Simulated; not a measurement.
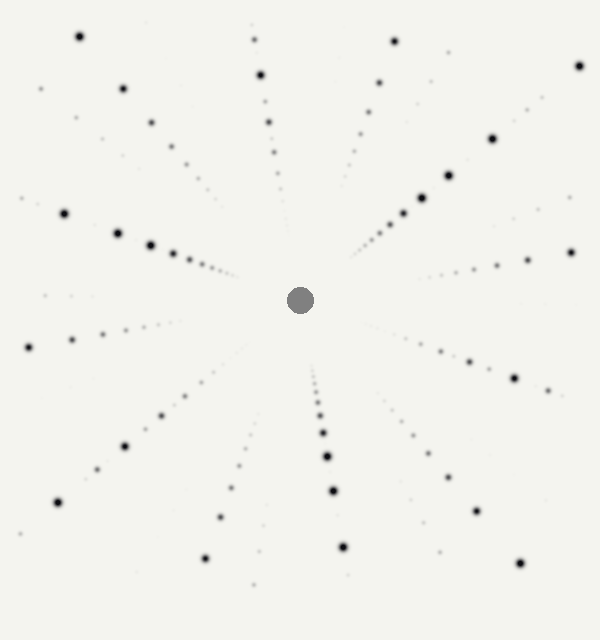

Simulated back-reflection Laue pattern (white X-rays, 0.45 to 2.2 Å, flat plate covering ±45° about the beam, kinematic intensities, seen from the source).

Question: Which symmetry elements lie along the beam?

Answer: 3m: a threefold axis with three mirror lines.

The crystal is C, space group R-3m (No. 166), a = 2.46 Å, c = 10.04 Å (hexagonal axes). Structure: the input geometry of an electronic-structure calculation (not necessarily at equilibrium).

Question: Which direction points towards the source?

Answer: [001] or one equivalent to it by a rotation of the Laue group. In Laue class -3m no other family of directions with a member of indices 0 and ±1 has this symmetry.

Cost: the calculation behind this (2 atoms in its input) took 0.4 s of wall time on 2 threads of Intel Xeon 6975P-C (Granite Rapids), with a peak memory of 0.33 GiB. The host was shared, and the program was a development build.
